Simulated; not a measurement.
**What a change does: single-point calculation on In**

System: In (1 atom in the cell).
Method of the first run: DFT PBEsol, scalar-relativistic, plane waves, PAW, no spin polarisation.

The structure derives from an entry of the Crystallography Open Database. Text and figures count atoms from 1; the logs count them from 0 in places.

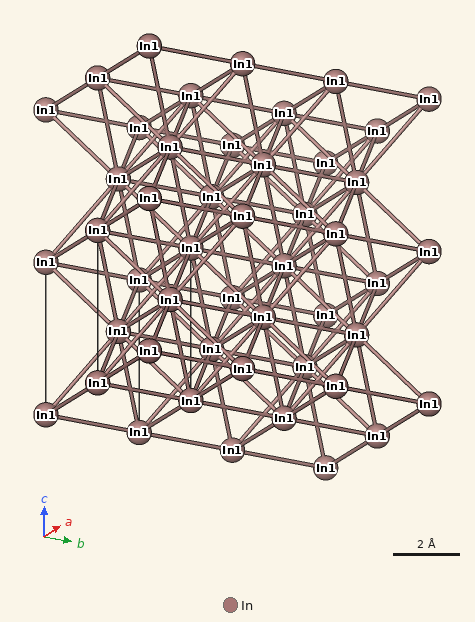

Fig. 1: The input geometry (ball-and-stick view of the cell 2 times as large as that of the calculation, set on its symmetry axes, repeated 2 × 3 × 2, seen at an oblique angle; atoms are numbered from 1 in the order of the input). Near neighbours in the crystal (not all of them lie inside the picture): In has 12 In at 3.25 to 3.38 Å.

### Input, the first run
```yaml
crystal:
  lattice:
    - [-1.62547, 1.62547, 2.4737]
    - [1.62547, -1.62547, 2.4737]
    - [1.62547, 1.62547, -2.4737]
  atoms:
    - { symbol: In, position: [0.0, 0.0, 0.0] }
basis:
  ecutwfc: 420
kpoints:
  mp_grid: { grid: [18, 18, 18] }
hamiltonian:
  xc: pbesol
scf:
  occupations: { method: gaussian, width: 0.1 }
output:
  forces: true
  stress: true
  eigenvalues: true
  populations: true
```

Launched with:
```bash
dft run input.yaml --threads 1 --pin off --max-ram 2560MiB --backend cpu --events-out ev --progress --plain --runs-dir out
```

Hardware: 1 thread of Intel Xeon @ 2.50GHz (Skylake/Cascade Lake), 189 GiB of memory available, shared host.

### Output, shortened to warnings, some set-up lines, iterations and results (the first run)
```
Basis set: ecut = 420 eV, 533 PW (Γ), exchange–correlation on 48×48×48 points (8 copies of the dense FFT grid, shifted against one another)
Symmetry: 16 space group operations
k-points: 480 of 5832
Initial density: superposition of atomic densities (neutral atoms: chi_scale 0, normalization atom), corrected by the library's trained network
[...]
SCF iter   1: F=—  HF=-5525.408085 eV  |F-HF|=—  |Δ(HF+E_count)|=         —  Δρ=3.07e-3  dr2=2.42e-3  ethr=1.77e-3  ⟨swp⟩=4.9  Hψ=31077  notcnv=0
SCF iter   2: F=—  HF=-5525.406415 eV  |F-HF|=—  |Δ(HF+E_count)|=   1.67e-3  Δρ=1.24e-3  dr2=5.14e-4  ethr=1.86e-5  ⟨swp⟩=1.8  Hψ=10967  notcnv=0
SCF iter   3: F=—  HF=-5525.406206 eV  |F-HF|=—  |Δ(HF+E_count)|=   2.09e-4  Δρ=3.64e-4  dr2=1.70e-5  ethr=3.95e-6  ⟨swp⟩=2.0  Hψ=8112  notcnv=0  defer=5
SCF iter   4: F=—  HF=-5525.406201 eV  |F-HF|=—  |Δ(HF+E_count)|=   4.91e-6  Δρ=7.87e-5  dr2=1.39e-6  ethr=1.31e-7  ⟨swp⟩=2.0  Hψ=7890  notcnv=0  defer=3
SCF iter   5: F=-5525.406201 eV  HF=-5525.406201 eV  |F-HF|=4.35e-9  |Δ(HF+E_count)|=   6.87e-7  Δρ=5.23e-6  dr2=1.02e-8  ethr=1.07e-8  ⟨swp⟩=2.1  Hψ=7923  notcnv=0  defer=4
SCF iter   6: F=-5525.406201 eV  HF=-5525.406201 eV  |F-HF|=1.27e-11  |Δ(HF+E_count)|=  6.04e-10  Δρ=1.09e-6  dr2=1.64e-10  ethr=7.88e-11  ⟨swp⟩=4.1  Hψ=23015  notcnv=0
SCF 1 converged in 6 iterations: F = -5525.406201 eV  dr2 = 1.64e-10
SCF converged after 6 iterations
Free energy (F): -5525.406201 eV
Harris-Foulkes:  -5525.406201 eV  (|F-HF|=1.27e-11)
Internal energy: -5525.403566 eV  (E = F + TS)
E sigma→0 (E₀):  -5525.404883 eV
Entropy (-TS):   -0.002635 eV (-2.635 meV/atom)
Fermi energy:    10.082739 eV
--- Per-component energies (eV) ---
  E_band       = -24.724835
  E_kinetic    = 241.592215
  E_local      = -1075.670157  (includes V_loc(G=0)·N_el)
  E_nonlocal   = 367.366619
  E_hartree    = 420.478961
  E_xc         = -214.107106
  E_vxc        = -100.483222  (∫ρ·V_xc dr)
  E_paw        = -4081.332879  (= ΣΔE_a)
  E_vpaw       = -298.488065  (= ΣTr[D̂ρ^β])
  E_aug_tail   = 0.000025  (compensation charges beyond the density's cutoff)
  E_ewald      = -1183.967147
  E_core_change = 0.235902  (= ΣΔE_core)
  E_smearing   = -0.002635  (= −TS)
  E_closure    = 0.000000  (closes the sum)
  Σ components = -5525.406201   (vs F -5525.406201, Δ=0.00e0)
--- Forces (eV/Å), atoms counted from 1 ---
  atom   1  In     0.00000000     0.00000000     0.00000000
  max |Σ_I F_I| component: 3.94e-31 eV/Å
--- Stress (GPa, compression-positive) ---
       -1.013806      -0.000000      -0.000000
       -0.000000      -1.013806       0.000000
       -0.000000       0.000000      -0.853928
  P = ⅓ Tr σ = -0.9605 GPa (-9.605 kbar)
--- Löwdin populations: 1 site ---
  site symbol       q [e]
     0     In     12.9810
  spilling = 0.001464 (of n_electrons = 13.000000)
```

The second run used a changed input.

### The two runs side by side

| quantity | the first run | the second run |
| --- | --- | --- |
| outcome | converged | converged |
| free energy per atom (eV) | −5525.4062 | −5525.4008 |
| energy per atom, smearing taken to zero (eV) | −5525.4049 | −5525.3998 |
| gap on the mesh (eV) | 0.00 | 0.00 |
| pressure (GPa) | −0.96 | −1.12 |
| largest force (eV/Å) | 0.000 | 0.000 |
| SCF iterations | 6 | 6 |
| irreducible k-points | 480 | 59 |
| plane waves at Γ | 533 | 533 |
| wall time (shared host) | 31 s | 5.7 s |

Which change of the input explains these differences?

The change (lines with − go, lines with + come):
```diff
-  mp_grid: { grid: [18, 18, 18] }
+  mp_grid: { grid: [8, 8, 8] }
-  populations: true
```

The free energy of the second run is 5.4 meV per atom higher, which measures how much it depends on this numerical setting. The pressure goes from −0.96 to −1.12 GPa. The number of SCF iterations is the same. The irreducible k-points go from 480 to 59. On the same kind of shared host the second run took about 0.18 times as long.

### Output, shortened to warnings, some set-up lines, iterations and results (the second run)
```
Basis set: ecut = 420 eV, 533 PW (Γ), exchange–correlation on 48×48×48 points (8 copies of the dense FFT grid, shifted against one another)
Symmetry: 16 space group operations
k-points: 59 of 512
Initial density: superposition of atomic densities (neutral atoms: chi_scale 0, normalization atom), corrected by the library's trained network
[...]
SCF iter   1: F=—  HF=-5525.402796 eV  |F-HF|=—  |Δ(HF+E_count)|=         —  Δρ=3.09e-3  dr2=2.62e-3  ethr=1.77e-3  ⟨swp⟩=4.9  Hψ=3820  notcnv=0
SCF iter   2: F=—  HF=-5525.401031 eV  |F-HF|=—  |Δ(HF+E_count)|=   1.76e-3  Δρ=1.27e-3  dr2=5.82e-4  ethr=2.02e-5  ⟨swp⟩=1.8  Hψ=1337  notcnv=0
SCF iter   3: F=—  HF=-5525.400809 eV  |F-HF|=—  |Δ(HF+E_count)|=   2.23e-4  Δρ=3.84e-4  dr2=2.01e-5  ethr=4.48e-6  ⟨swp⟩=2.0  Hψ=982  notcnv=0
SCF iter   4: F=—  HF=-5525.400804 eV  |F-HF|=—  |Δ(HF+E_count)|=   4.84e-6  Δρ=7.90e-5  dr2=1.41e-6  ethr=1.55e-7  ⟨swp⟩=2.0  Hψ=939  notcnv=0
SCF iter   5: F=-5525.400803 eV  HF=-5525.400803 eV  |F-HF|=4.39e-9  |Δ(HF+E_count)|=   7.15e-7  Δρ=5.28e-6  dr2=9.17e-9  ethr=1.08e-8  ⟨swp⟩=2.0  Hψ=992  notcnv=0
SCF iter   6: F=-5525.400803 eV  HF=-5525.400803 eV  |F-HF|=6.28e-11  |Δ(HF+E_count)|=  5.15e-10  Δρ=1.16e-6  dr2=1.83e-10  ethr=7.05e-11  ⟨swp⟩=3.9  Hψ=2739  notcnv=0
SCF 1 converged in 6 iterations: F = -5525.400803 eV  dr2 = 1.83e-10
SCF converged after 6 iterations
Free energy (F): -5525.400803 eV
Harris-Foulkes:  -5525.400803 eV  (|F-HF|=6.28e-11)
Internal energy: -5525.398836 eV  (E = F + TS)
E sigma→0 (E₀):  -5525.399819 eV
Entropy (-TS):   -0.001967 eV (-1.967 meV/atom)
Fermi energy:    10.151678 eV
--- Per-component energies (eV) ---
  E_band       = -24.777402
  E_kinetic    = 241.588224
  E_local      = -1075.622049  (includes V_loc(G=0)·N_el)
  E_nonlocal   = 367.379495
  E_hartree    = 420.448229
  E_xc         = -214.077775
  E_vxc        = -100.449578  (∫ρ·V_xc dr)
  E_paw        = -4081.383740  (= ΣΔE_a)
  E_vpaw       = -298.569672  (= ΣTr[D̂ρ^β])
  E_aug_tail   = 0.000025  (compensation charges beyond the density's cutoff)
  E_ewald      = -1183.967147
  E_core_change = 0.235902  (= ΣΔE_core)
  E_smearing   = -0.001967  (= −TS)
  E_closure    = -0.000000  (closes the sum)
  Σ components = -5525.400803   (vs F -5525.400803, Δ=0.00e0)
--- Forces (eV/Å), atoms counted from 1 ---
  atom   1  In    -0.00000000    -0.00000000     0.00000000
  max |Σ_I F_I| component: 6.36e-32 eV/Å
--- Stress (GPa, compression-positive) ---
       -2.499975      -0.000000      -0.000000
       -0.000000      -2.499975       0.000000
       -0.000000       0.000000       1.644502
  P = ⅓ Tr σ = -1.1185 GPa (-11.185 kbar)
```
